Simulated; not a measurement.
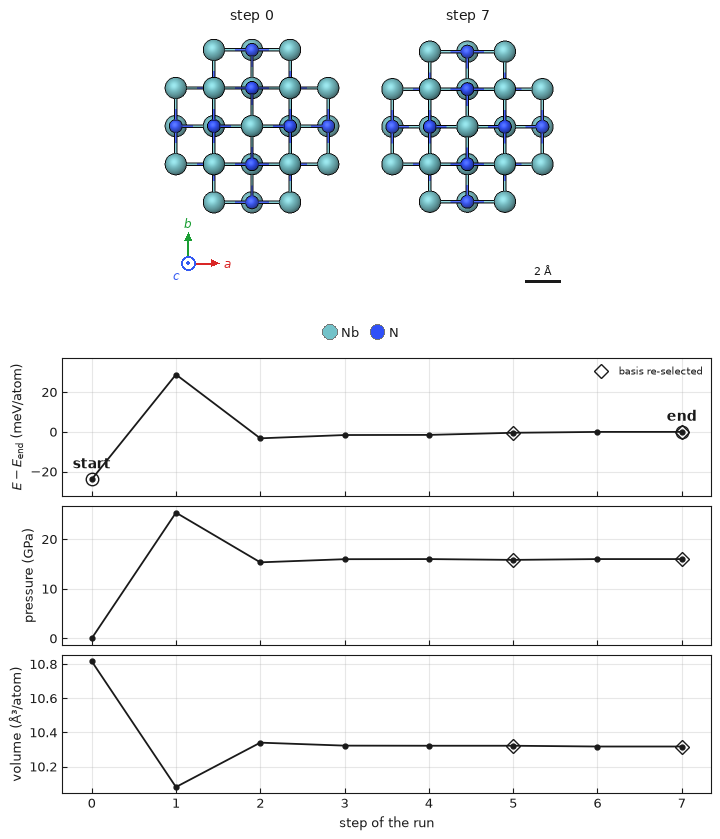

First and last geometry of a relaxation of crystalline NbN (set up in Fm-3m), with the history of the run. Style: ball-and-stick. Shown: the conventional cell (4 times the calculation's cell), along the c axis. Lengths and directions refer to the drawn axes.

Case: relaxed at 16 GPa.

Computed with DFT PBE, scalar-relativistic, plane waves, PAW. (plane-wave cutoff 420 eV; k-point mesh 16 × 16 × 16; occupations fermi dirac; smearing width 0.15 eV; target pressure 16 GPa; no spin polarisation; cell and atoms relaxed; force threshold 0.001 eV/Å; at most 60 steps)

Read the history and describe the run.

It converged. The atoms keep their places relative to the cell (all moves are under 0.005 Å). The volume changes by −4.6 %, with a = b = c 4.423 → 4.354 Å (−1.6 %). Among the contacts that change: Nb–Nb 3.128 → 3.079 Å, N–Nb 2.212 → 2.177 Å. The space group stays Fm-3m (No. 225). Over 5 accepted moves (7 points after the start) the energy rises by 23.9 meV per atom. With the target pressure of 16 GPa, the enthalpy E + pV changes by −26.0 meV per atom. All forces vanish by symmetry, so only the cell relaxes. The pressure goes from 0.00 to 16.00 GPa. The SCF was repeated twice at an unchanged geometry on a basis and grid sized afresh for the cell, which shifted the energy by 1.1 meV per atom at most. The run took 19 s on 1 thread of Intel(R) Xeon(R) Platinum 8488C (Sapphire Rapids) (shared host), peak memory 0.44 GiB.

```
step  E − E(0), meV/atom  pressure, GPa  volume, Å³/atom                      note
   0                0.00           0.00           10.817                          
   1               52.76          25.36           10.081                          
   2               20.65          15.34           10.341                          
   3               22.31          15.98           10.323                          
   4               22.38          16.00           10.322                          
   5               23.44          15.83           10.322  same geometry, new basis
   6               23.88          16.00           10.318                          
   7               23.89          16.00           10.318  same geometry, new basis
```
